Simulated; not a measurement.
# Pt(100) (Fm-3m bulk, 4 atomic planes (those closer than 0.6 Å count as one), 6 Å) with one In in place of Pt in a 2 × 2 cell: simulated STM

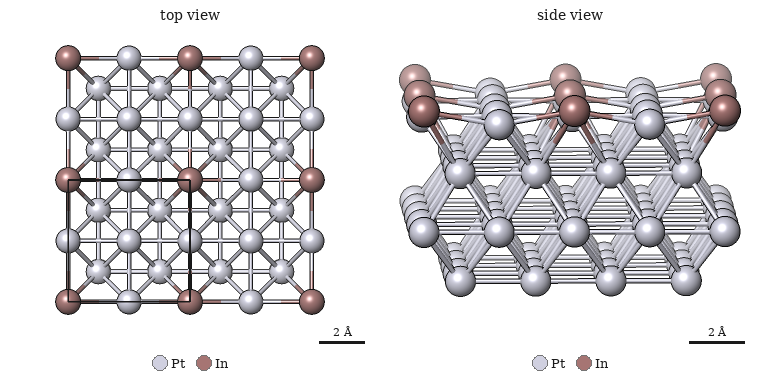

The relaxed structure from above and from the side.

All numbers here come from DFT PBE, scalar-relativistic, plane waves, PAW. Cutoff 420 eV, 11 × 11 k-points, Gaussian smearing 0.1 eV, dipole correction. The slab is a cut without reconstruction beyond its cell, at the source's lattice constants, with its lower half held fixed and the rest relaxed. The defects repeat every 5.5 Å and interact, so states at the Fermi level and the work function belong to this dense array. No spin polarisation. Spin–orbit coupling is left out; with Pt and In it can shift levels and gaps. The run couldn't confirm all of its levels under its output density. The run warns that the functional's potential is rough in the thin density of the vacuum, where the tip is; weak contrasts and barriers may feel it. On this mesh the free atoms still feel up to 0.08 eV/Å.

Images follow the Tersoff–Hamann model: the current is the local density of the sample's states between the Fermi level and the bias, at the tip's centre. Bias windows are sharp sums over the levels of the k mesh.

Input

```yaml
crystal:
  lattice:
    - [5.53777746, 0.0, 0.0]
    - [0.0, 5.53777746, 0.0]
    - [0.0, 0.0, 23.8736998881]
  atoms:
    - { symbol: Pt, position: [0.25, 0.25, 0.3769838794] }
    - { symbol: Pt, position: [0.25, 0.75, 0.3769838794] }
    - { symbol: Pt, position: [0.75, 0.25, 0.3769838794] }
    - { symbol: Pt, position: [0.75, 0.75, 0.3769838794] }
    - { symbol: Pt, position: [0.0, 0.0, 0.4589946298] }
    - { symbol: Pt, position: [0.0, 0.5, 0.4589946298] }
    - { symbol: Pt, position: [0.5, 0.0, 0.4589946298] }
    - { symbol: Pt, position: [0.5, 0.5, 0.4589946298] }
    - { symbol: Pt, position: [0.2477138207, 0.2477138207, 0.5439425541] }
    - { symbol: Pt, position: [0.2477138207, 0.7522861793, 0.5439425541] }
    - { symbol: Pt, position: [0.7522861793, 0.2477138207, 0.5439425541] }
    - { symbol: Pt, position: [0.7522861793, 0.7522861793, 0.5439425541] }
    - { symbol: In, position: [0.0, 0.0, 0.6463205095] }
    - { symbol: Pt, position: [0.0, 0.5, 0.6255440133] }
    - { symbol: Pt, position: [0.5, 0.0, 0.6255440133] }
    - { symbol: Pt, position: [0.5, 0.5, 0.6275616755] }
basis:
  ecutwfc: 420.0
  fft_grid_basis: typed
kpoints:
  mp_grid: { grid: [11, 11, 1] }
hamiltonian:
  xc: pbe
  pseudopotentials: { kind: paw }
scf:
  occupations: { method: gaussian, width: 0.1 }
output:
  forces: true
  eigenvalues: true
  band_densities:
    - { e_range: [-2.0, -1.0] }
    - { e_range: [-1.0, -0.5] }
    - { e_range: [-0.5, -0.25] }
    - { e_range: [-0.25, 0.0] }
    - { e_range: [0.0, 0.25] }
    - { e_range: [0.25, 0.5] }
    - { e_range: [0.5, 1.0] }
    - { e_range: [1.0, 1.5] }
  band_residual_tolerance: 1.0e-05
  write_potential: true
  elf: true
  write_density: true
  volumetric_format: npy
efield:
  axis: 3
  dipole_correction: true
  ramp_width: 0.04
checkpoint:
  read: start.run
  write: ck
  compress: false
  write_wavefunctions: false
  write_every: 100000
```

Launched as:

```sh
dft run input.yaml --threads 4 --pin off --max-ram 8847MiB --backend cpu --events-out ev --progress --plain --runs-dir out
```

Cost without the relaxation before it: 2.4 min on 4 threads of Arm Neoverse V1 (shared host), peak memory 3.6 GiB.

Part 1: The defect in the image

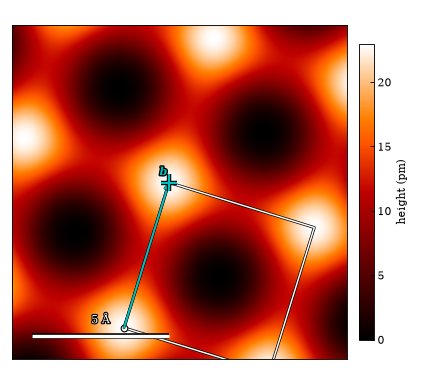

Constant-current image at a set point of 5.8 × 10⁻⁷ e/Å³, sample bias −0.50 V, of Pt(100) (Fm-3m bulk, 4 atomic planes (those closer than 0.6 Å count as one), 6 Å) with one defect or adsorbate in every 2 × 2 cell; the cross marks its site, and a white outline, where drawn, is that cell.

Question: The feature is In in place of Pt. How does it appear?

Answer: Its site appears as a protrusion about 22 pm above the mean of the area farther than 3.1 Å from it. The brightest spots lie over the In dopant; the darkest points are over the Pt atoms 0.4 Å below the top plane away from the dopant.

Part 2: One image

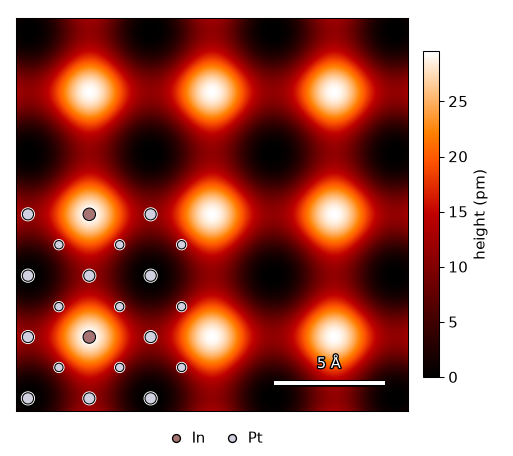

Constant-current image at a set point of 5.1 × 10⁻⁶ e/Å³ of this surface, sample bias +1.00 V. The atoms seen from above are drawn over one corner (deeper ones smaller).

Question: What lies under the maxima and minima of this image?

Answer: The brightest spots lie over the In dopant; the darkest points are over the Pt atoms 0.4 Å below the top plane away from the dopant. The corrugation is 30 pm at a mean tip height of 4.5 Å.

Part 3: Approach curves

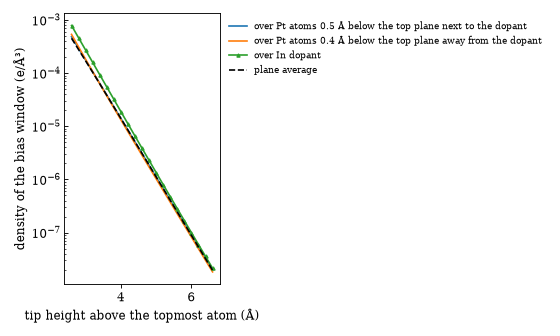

Approach curves over this surface at a sample bias of −1.00 V.

Question: How fast does the current decay, and what apparent barrier height does that imply?

Answer: Near 4 Å the plane average falls as exp(−2.52 z/Å), a factor of 12 per ångström, which gives an apparent barrier of 6.0 eV (0.952 eV Å² times the slope squared). The vacuum level lies 5.09 eV above zero bias. The apparent barrier is above 5.09 eV. At 4 Å the 0.25 eV of states nearest the highest filled state carry 31 % of the density.

Part 4: Barrier map

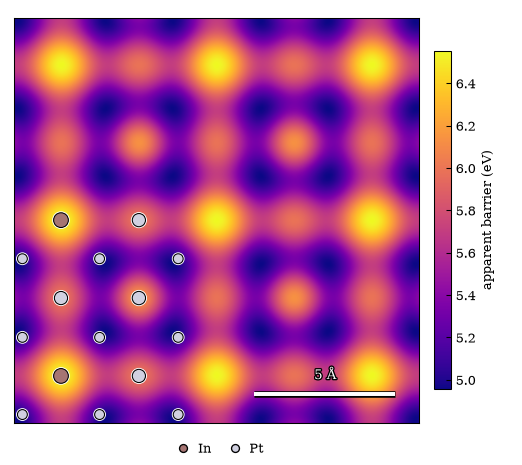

Map of the apparent barrier height, 0.952 eV Å² × (d ln I/dz)², 3.4 Å above this surface at −0.25 V; lighter colours are higher.

Question: Where is the apparent barrier highest and lowest, and over what range?

Answer: It is highest, 6.6 eV, over the In dopant, and lowest, 5.0 eV, over the sites above the Pt atoms 2.4 Å below the top plane. The vacuum level lies 5.09 eV above zero bias.
